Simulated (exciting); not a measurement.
**A series of single points on Ge**

System: Ge (Cmmm, 1 atom in the cell).
Method: Kohn-Sham DFT of a periodic cell, LDA-Wigner, all-electron LAPW+lo, shipped species files, no spin polarisation (exciting sodium).

The 7 runs differ only in the geometry, by an even scaling of the cell at fixed fractional positions. The structure derives from a Materials Project entry.

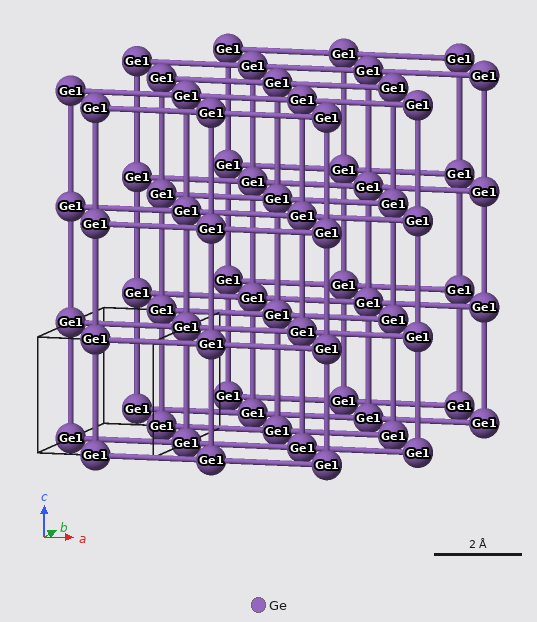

Figure 1. The structure of run 4 (ball-and-stick view of the cell 2 times as large as that of the calculation, set on its symmetry axes, repeated 3 × 2 × 3, seen slightly off an axis; atoms are numbered from 1 in the order of the input). An atom can appear more than once, as a periodic image.

**Input of run 4**
```
<input>
  <title>Ge</title>
  <structure speciespath="./" tshift="false">
    <crystal scale="1">
      <basevect>2.640228965295 -4.914263022707 0.000000000000</basevect>
      <basevect>2.640228965295 4.914263022707 0.000000000000</basevect>
      <basevect>0.000000000000 0.000000000000 5.098917610975</basevect>
    </crystal>
    <species speciesfile="Ge.xml" rmt="2">
      <atom coord="0.500000000000 0.500000000000 0.000000000000"/>
    </species>
  </structure>
  <groundstate do="fromscratch" ngridk="8 8 7" rgkmax="9" gmaxvr="14" lmaxapw="10" lmaxmat="10" lmaxvr="8" stype="Gaussian" swidth="0.00499791" nempty="8" ValenceRelativity="iora*" epsengy="1e-05" epspot="1e-05" maxscl="60" outputlevel="low">
    <libxc exchange="XC_LDA_X" correlation="XC_LDA_C_WIGNER"/>
  </groundstate>
</input>
```

Command:
```bash
OMP_NUM_THREADS=1 exciting_smp
```

Lattice vectors (Å) and fractional positions of run 4:
```
   1.397149   -2.600516    0.000000
   1.397149    2.600516    0.000000
   0.000000    0.000000    2.698231
Ge  0.500000  0.500000  0.000000
```

Run 5 has the same physical settings and fractional positions; its lattice vectors (Å) are:
```
   1.406402   -2.617738    0.000000
   1.406402    2.617738    0.000000
   0.000000    0.000000    2.716101
```

**Results, with one run withheld**

| run | volume per atom (Å³) | free energy per atom, from the lowest run given (meV) |
| --- | --- | --- |
| 1 | 18.431 | 1.71 |
| 2 | 18.823 | 0.00 |
| 3 | 19.215 | 1.98 |
| 4 | 19.607 | 7.17 |
| 5 | 19.999 | ? |
| 6 | 20.391 | 26.06 |
| 7 | 20.783 | 39.01 |

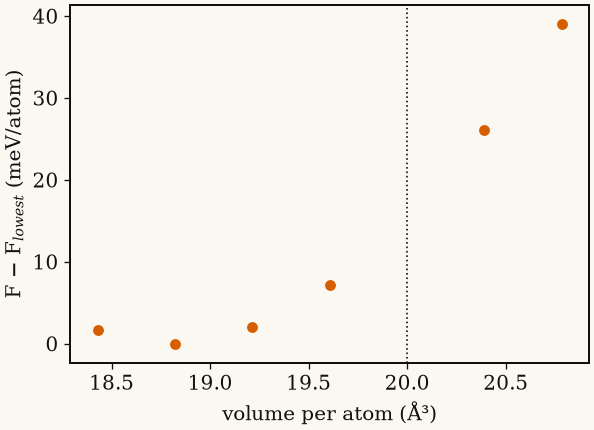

Figure 2. Free energy per atom of the runs given; the dotted line marks run 5.

Fit the runs given and predict run 5.

A cubic polynomial in V^(−2/3) (the Birch–Murnaghan form), fitted to the 6 runs given, misses them by at most 0.03 meV per atom. With x = V^(−2/3) − 0.13797 Å⁻², it reads F = 5.6658 − 3268.3 x + 4.6594e+05 x² + 1.3104e+06 x³ (meV per atom). At run 5 it gives 15.33 meV per atom, and the run itself gives 15.27. The fit has its minimum at 18.802 Å³ per atom, where V d²F/dV² gives 72.6 GPa. Cell shape and fractional positions are held, so this is the stiffness under even scaling; the relaxed bulk modulus wasn't computed.

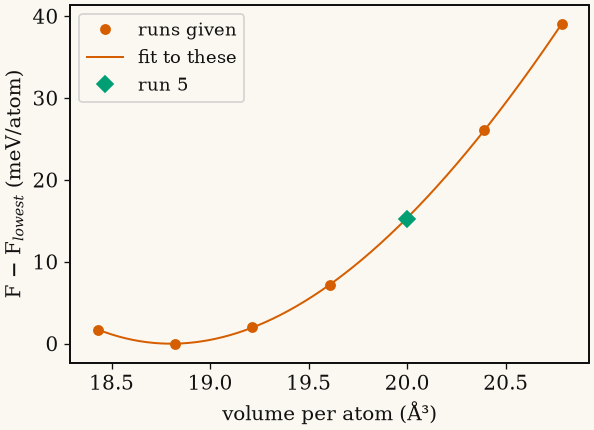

Figure 3. The fit and the withheld run.

**Some lines of the output (run 5)**
```
[...]
 DOS at Fermi energy (states/Ha/cell)       :        20.02455021
 Absolute change in total energy   (target) :  0.318902E-03  ( 0.100000E-04)
 Total energy                               :     -2095.00495019
 Fermi energy                               :         0.23570751
 DOS at Fermi energy (states/Ha/cell)       :        20.02454761
 Absolute change in total energy   (target) :  0.692139E-04  ( 0.100000E-04)
 Total energy                               :     -2095.00495174
 DOS at Fermi energy (states/Ha/cell)       :        20.02455010
 Absolute change in total energy   (target) :  0.154864E-05  ( 0.100000E-04)
 Total energy                               :     -2095.00495154
 DOS at Fermi energy (states/Ha/cell)       :        20.02455147
 Absolute change in total energy   (target) :  0.205111E-06  ( 0.100000E-04)
 Total energy                               :     -2095.00495191
 DOS at Fermi energy (states/Ha/cell)       :        20.02455379
```

Time and hardware: 7 timed runs behind this (LDA-Wigner equation of state) needed 24 to 29 s of wall time each (median 25 s), on one thread of AMD EPYC 7R13 (Zen 3). The hosts were shared with other jobs, which can slow a run.
